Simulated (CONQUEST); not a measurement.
# Nb2AsC (P6_3/mmc) in CONQUEST: single point with PBE

Aim: the single point of Nb2AsC with PBE.

Program: CONQUEST 1.3. These are calculated values, not measurements. Logs are shortened: lines on timing, memory, paths and dates and some standing lists are left out, and cuts for length are marked.

## Step 1: The undisturbed crystal

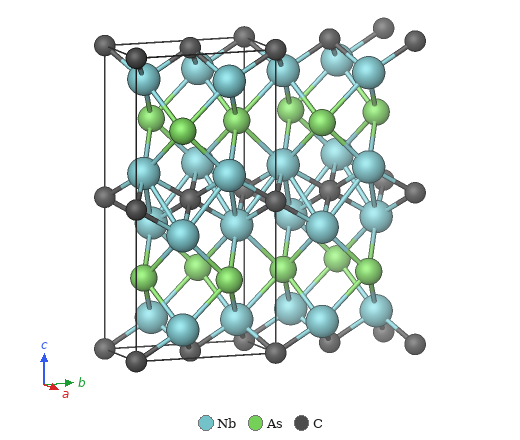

The structure, seen slightly off an axis (niobium teal, arsenic green, carbon dark grey).

The cell comes from a database or a generator and needn't be the stable form of this composition.

## Step 2: Single point, PBE (atoms moved at random, drawn with an rms of 0.05 Å)

Input file Conquest_input:

```
IO.Title Nb2AsC
IO.Coordinates coords.dat
IO.FractionalAtomicCoords T
IO.Iprint 2
IO.Iprint_init 1
General.NumberOfSpecies 3
General.PseudopotentialType hamann
AtomMove.TypeOfRun static
AtomMove.FullStress T
Grid.GridCutoff 120
DM.SolutionMethod diagon
Diag.MPMesh T
Diag.GammaCentred T
Diag.MPMeshX 7
Diag.MPMeshY 4
Diag.MPMeshZ 2
Diag.kT 0.00183747
minE.SCTolerance 1e-6
SC.MaxIters 100
IO.AtomChargeOutput T
%block ChemicalSpeciesLabel
1 92.910 Nb
2 74.920 As
3 12.010 C
%endblock
```

Input file coords.dat:

```
    6.3442673037     0.0000000000     0.0000000000
    0.0000000000    10.9885933071     0.0000000000
    0.0000000000     0.0000000000    22.5481296703
16
  0.0052245000   0.6608265000   0.9059400000 1 T T T
  0.5052245000   0.1608265000   0.9059400000 1 T T T
  0.0026450000   0.3379880000   0.4048030000 1 T T T
  0.5026450000   0.8379880000   0.4048030000 1 T T T
  0.4853875000   0.8297415000   0.0932540000 1 T T T
  0.9853875000   0.3297415000   0.0932540000 1 T T T
  0.0091285000   0.6675525000   0.5965190000 1 T T T
  0.5091285000   0.1675525000   0.5965190000 1 T T T
  0.0033410000   0.6742710000   0.2519970000 2 T T T
  0.5033410000   0.1742710000   0.2519970000 2 T T T
  0.0055195000   0.3369525000   0.7544590000 2 T T T
  0.5055195000   0.8369525000   0.7544590000 2 T T T
  0.4984470000   0.5045270000   0.0037400000 3 T T T
  0.9984470000   0.0045270000   0.0037400000 3 T T T
  0.0118375000   0.9996935000   0.5005570000 3 T T T
  0.5118375000   0.4996935000   0.5005570000 3 T T T
```

Potentials or basis: PseudoDojo NC PBE, DZP, grid cutoff 120 Ha.

Launch:

```
> Conquest
```

Output:

```text
Simulation cell dimensions:     6.3443 a0 x    10.9886 a0 x    22.5481 a0

      Atomic coordinates (a0)
         Atom         X         Y         Z  Species
            1    0.0331    7.2616   20.4273        1
            2    3.2053    1.7673   20.4273        1
            3    0.0168    3.7140    9.1276        1
            4    3.1889    9.2083    9.1276        1
            5    3.0794    9.1177    2.1027        1
            6    6.2516    3.6234    2.1027        1
[... 8 lines left out ...]
           15    0.0751   10.9852   11.2866        3
           16    3.2472    5.4909   11.2866        3

         Monkhorst-Pack mesh:   7 x   4 x   2 gamma-centred
        This calculation includes non-local pseudopotentials,
         with a maximum core radius of      8.30698119

    Job title: Nb2AsC
    Job to be run: static calculation

    Ground state search:
      Support functions represented with PAO basis
      1:1 PAO to SF mapping
      Non-spin-polarised electrons
      Solving for the K matrix using diagonalisation
      Using Fermi-Dirac smearing

    Integration grid size:     32 x   60 x  120

    Integration grid spacing:  0.198 a0 x 0.183 a0 x 0.188 a0

    Number of species:  3
    --------------------------------------------------------
    |   #  mass (au)  Charge (e)  SF Rad (a0)  NSF  Label  |
    --------------------------------------------------------
    |   1     92.910      13.000        8.525   19  Nb     |
    |   2     74.920      15.000        7.336   18  As     |
    |   3     12.010       4.000        6.543   13  C      |
    --------------------------------------------------------
          SCF tolerance:                 0.00000100
          SCF iterations:               100

    The functional used will be GGA PBE96

           radial cut-off to be used is taken to be max PAO cut-off radius for this species:    8.306981

           greatest ang. mom. for making density from PAOs:  2

           radial cut-off to be used is taken to be max PAO cut-off radius for this species:    6.962356

           greatest ang. mom. for making density from PAOs:  2

           radial cut-off to be used is taken to be max PAO cut-off radius for this species:    6.247137

           greatest ang. mom. for making density from PAOs:  2
    Minimum blocs/proc is     3600. Maximum blocs/proc is     3600
    set_atom_dens: In set_atomic_density, electrons :     180.000000000000
 matrix_size & matrix_size_padH =          276         276

    Screened ion int: energy:    -706.690681161654 Ha

    new_SC_potl: Starting.  Tolerance:  0.10000E-05

    PulayMixSC: Starting Pulay mixing, A_up =  0.500 A_dn =  0.500
    PulayMixSC: Spin non-polarised calculation.
          Harris-Foulkes Energy            :      -947.552789233966564 Ha
          GroundState Energy (E-(1/2)TS)   :      -947.553505837070816 Ha
          Free Energy (E-TS)               :      -947.554222440175067 Ha
          DFT Total Energy                 :      -945.265690382717821 Ha
          Total number of electrons        :       180.000000000001023
    PulayMixSC: Pulay iteration     1 residual:              0.32207E-02
          Harris-Foulkes Energy            :      -947.258321935362346 Ha
          GroundState Energy (E-(1/2)TS)   :      -947.259384675502247 Ha
          Free Energy (E-TS)               :      -947.260447415642147 Ha
          DFT Total Energy                 :      -945.447788368888496 Ha
          Total number of electrons        :       180.000057670924321
    PulayMixSC: Pulay iteration     2 residual:              0.26517E-02
          Harris-Foulkes Energy            :      -947.347328152534374 Ha
          GroundState Energy (E-(1/2)TS)   :      -947.349018428500585 Ha
          Free Energy (E-TS)               :      -947.350708704466683 Ha
          DFT Total Energy                 :      -934.056073687622984 Ha
          Total number of electrons        :       180.000075242693555
    PulayMixSC: Pulay iteration     3 residual:              0.22288E-02
          Harris-Foulkes Energy            :      -947.207077933601340 Ha
          GroundState Energy (E-(1/2)TS)   :      -947.208297997928526 Ha
          Free Energy (E-TS)               :      -947.209518062255825 Ha
          DFT Total Energy                 :      -938.246184422030183 Ha
          Total number of electrons        :       180.000078541534009
    PulayMixSC: Pulay iteration     4 residual:              0.17707E-02
          Harris-Foulkes Energy            :      -947.028865312487142 Ha
          GroundState Energy (E-(1/2)TS)   :      -947.029783150545768 Ha
          Free Energy (E-TS)               :      -947.030700988604281 Ha
          DFT Total Energy                 :      -943.925110337974957 Ha
          Total number of electrons        :       180.000093925273092
    PulayMixSC: Pulay iteration     5 residual:              0.12554E-02
          Harris-Foulkes Energy            :      -946.959955996847725 Ha
          GroundState Energy (E-(1/2)TS)   :      -946.960810084113177 Ha
          Free Energy (E-TS)               :      -946.961664171378629 Ha
          DFT Total Energy                 :      -945.350317807276724 Ha
          Total number of electrons        :       180.000101596480363
    PulayMixSC: Pulay iteration     6 residual:              0.92295E-03
          Harris-Foulkes Energy            :      -946.859493200182897 Ha
          GroundState Energy (E-(1/2)TS)   :      -946.860219218476459 Ha
          Free Energy (E-TS)               :      -946.860945236770021 Ha
          DFT Total Energy                 :      -946.808216201869072 Ha
          Total number of electrons        :       180.000102568913462
    PulayMixSC: Pulay iteration     7 residual:              0.31409E-03
          Harris-Foulkes Energy            :      -946.863201051881674 Ha
          GroundState Energy (E-(1/2)TS)   :      -946.863956193608033 Ha
          Free Energy (E-TS)               :      -946.864711335334391 Ha
          DFT Total Energy                 :      -946.772792435882366 Ha
          Total number of electrons        :       180.000106649113206
    PulayMixSC: Pulay iteration     8 residual:              0.39878E-03
          Harris-Foulkes Energy            :      -946.854989083473697 Ha
          GroundState Energy (E-(1/2)TS)   :      -946.855749784172417 Ha
          Free Energy (E-TS)               :      -946.856510484871137 Ha
          DFT Total Energy                 :      -946.829301647301236 Ha
          Total number of electrons        :       180.000114052692226
    PulayMixSC: Pulay iteration     9 residual:              0.17145E-03
          Harris-Foulkes Energy            :      -946.907933647035520 Ha
          GroundState Energy (E-(1/2)TS)   :      -946.908587762146112 Ha
          Free Energy (E-TS)               :      -946.909241877256704 Ha
          DFT Total Energy                 :      -945.643334083097329 Ha
          Total number of electrons        :       180.000114616336504
    PulayMixSC: Pulay iteration    10 residual:              0.66754E-03
          Harris-Foulkes Energy            :      -946.872493014823476 Ha
          GroundState Energy (E-(1/2)TS)   :      -946.873295506483601 Ha
          Free Energy (E-TS)               :      -946.874097998143725 Ha
          DFT Total Energy                 :      -946.434845761926681 Ha
          Total number of electrons        :       180.000114680933535
    PulayMixSC: Pulay iteration    11 residual:              0.40060E-03
          Harris-Foulkes Energy            :      -946.861053213159039 Ha
          GroundState Energy (E-(1/2)TS)   :      -946.861798867805987 Ha
          Free Energy (E-TS)               :      -946.862544522452936 Ha
          DFT Total Energy                 :      -946.699934678853310 Ha
          Total number of electrons        :       180.000114915512881
    PulayMixSC: Pulay iteration    12 residual:              0.27588E-03
          Harris-Foulkes Energy            :      -946.852803597234583 Ha
          GroundState Energy (E-(1/2)TS)   :      -946.853555664405349 Ha
          Free Energy (E-TS)               :      -946.854307731576114 Ha
          DFT Total Energy                 :      -946.851173162413943 Ha
          Total number of electrons        :       180.000115530276389
    PulayMixSC: Pulay iteration    13 residual:              0.50161E-04
          Harris-Foulkes Energy            :      -946.852626980100467 Ha
          GroundState Energy (E-(1/2)TS)   :      -946.853372743448972 Ha
          Free Energy (E-TS)               :      -946.854118506797363 Ha
          DFT Total Energy                 :      -946.852152397193777 Ha
          Total number of electrons        :       180.000116094258345
    PulayMixSC: Pulay iteration    14 residual:              0.23011E-04
          Harris-Foulkes Energy            :      -946.852622094850517 Ha
          GroundState Energy (E-(1/2)TS)   :      -946.853371527589388 Ha
          Free Energy (E-TS)               :      -946.854120960328373 Ha
          DFT Total Energy                 :      -946.852287896325265 Ha
          Total number of electrons        :       180.000116305697020
    PulayMixSC: Pulay iteration    15 residual:              0.23495E-04
          Harris-Foulkes Energy            :      -946.852596468449860 Ha
          GroundState Energy (E-(1/2)TS)   :      -946.853344576422842 Ha
          Free Energy (E-TS)               :      -946.854092684395710 Ha
          DFT Total Energy                 :      -946.852552178246128 Ha
          Total number of electrons        :       180.000116660939170
    PulayMixSC: Pulay iteration    16 residual:              0.83829E-05
          Harris-Foulkes Energy            :      -946.852633517030199 Ha
          GroundState Energy (E-(1/2)TS)   :      -946.853379678159968 Ha
          Free Energy (E-TS)               :      -946.854125839289622 Ha
          DFT Total Energy                 :      -946.851726378247349 Ha
          Total number of electrons        :       180.000117146600900
    PulayMixSC: Pulay iteration    17 residual:              0.17462E-04
    PulayMixSC: Pulay iteration is reset !!  at  17 th iteration
          Harris-Foulkes Energy            :      -946.852598045632817 Ha
          GroundState Energy (E-(1/2)TS)   :      -946.853347424536992 Ha
          Free Energy (E-TS)               :      -946.854096803441166 Ha
          DFT Total Energy                 :      -946.852394934800941 Ha
          Total number of electrons        :       180.000117238660778
    PulayMixSC: Pulay iteration    18 residual:              0.10502E-04
          Harris-Foulkes Energy            :      -946.853029740202487 Ha
          GroundState Energy (E-(1/2)TS)   :      -946.853780173351538 Ha
          Free Energy (E-TS)               :      -946.854530606500589 Ha
          DFT Total Energy                 :      -946.843633073517367 Ha
          Total number of electrons        :       180.000117135090136
    PulayMixSC: Pulay iteration    19 residual:              0.62499E-04
          Harris-Foulkes Energy            :      -946.852593765190477 Ha
          GroundState Energy (E-(1/2)TS)   :      -946.853342807268746 Ha
          Free Energy (E-TS)               :      -946.854091849347128 Ha
          DFT Total Energy                 :      -946.852488138232502 Ha
          Total number of electrons        :       180.000117173560056
    PulayMixSC: Pulay iteration    20 residual:              0.74782E-05
          Harris-Foulkes Energy            :      -946.852589808468110 Ha
          GroundState Energy (E-(1/2)TS)   :      -946.853338102086468 Ha
          Free Energy (E-TS)               :      -946.854086395704826 Ha
          DFT Total Energy                 :      -946.852580599209205 Ha
          Total number of electrons        :       180.000117095412406
    PulayMixSC: Pulay iteration    21 residual:              0.19903E-05
          Harris-Foulkes Energy            :      -946.852589233679169 Ha
          GroundState Energy (E-(1/2)TS)   :      -946.853337387115744 Ha
          Free Energy (E-TS)               :      -946.854085540552205 Ha
          DFT Total Energy                 :      -946.852589216318279 Ha
          Total number of electrons        :       180.000117255490380
    PulayMixSC: Pulay iteration    22 residual:              0.18836E-06
    PulayMixSC: Reached SCF tolerance of  0.18836E-06 after     22 iterations
      | Number of electrons      =       180.000117
      |* band energy as 2Tr[K.H] =      -191.211550286675106 Ha
      |  screened ion-ion energy =      -706.690681161654197 Ha
      |  Ha correction           =         6.469745943195679 Ha
      |  XC correction           =       -55.420134927757708 Ha
      | GS Energy as E-(1/2)TS   =      -946.853337387115744 Ha
      | Free Energy as E-TS      =      -946.854085540552205 Ha
      |* Harris-Foulkes energy   =      -946.852589233679169 Ha
      |* DFT total energy        =      -946.852589216318279 Ha
      |  estimated accuracy      =        -0.000000017360890 Ha

    force: Forces on atoms (Ha/a0)
    force:  Atom   X              Y              Z
    force:     1  -0.0052503776   0.0132996704   0.0064300069
    force:     2  -0.0052503776   0.0132996704   0.0064300069
    force:     3   0.0054847199  -0.0038814090   0.0094663757
    force:     4   0.0054847199  -0.0038814090   0.0094663757
    force:     5   0.0131051174   0.0111223192   0.0106570698
    force:     6   0.0131051174   0.0111223192   0.0106570698
[... 8 lines left out ...]
    force:    15  -0.0058504349   0.0059651061   0.0028488686
    force:    16  -0.0058504349   0.0059651061   0.0028488686

    force: Maximum force :        0.01500243(Ha/a0) on atom        14 in y direction
    force: Force Residual:        0.01340043 Ha/a0
    force: Total stress:         -0.08867494    -0.15802858    -0.29686879 GPa
                            -0.15802858    -0.00050542    -0.34916040
                            -0.29686879    -0.34916040    -2.72335913
    force: Average pressure:      0.93751316 GPa

    force: Finished force
    get_E_and_F: Change in energy during last step of electronic optimisation:  0.57479E-06

    BIBLIOGRAPHY: Please consider citing the following references in the conquest.bib file

    CONQUEST:         Bowler2002pt, Miyazaki2004, Nakata2020
    Basis:            Bowler2019
    DM:               Bowler:2006xr
    Pseudopotentials: Hamann2013, Bowler2019
    XC functional:    Perdew1996
```

It took 6.6 min on 1 thread of AMD EPYC 9R45 (Zen 5), shared host; peak memory 3.3 GiB.

Results:

| Property | Result |
| --- | --- |
| Pressure | 0.9 GPa |
| Band gap on the k mesh | none (metal or under the smearing width) |
| Mulliken charges | Nb +0.81, +0.82, +0.80; As -0.41, -0.44; C -1.19 e |

Caveat: Mulliken charges move with the basis; the box holds several primitive cells, so bands are folded and the points are those of the box's own zone; the basis of atomic orbitals isn't converged, which shifts pressures, moduli and gaps.
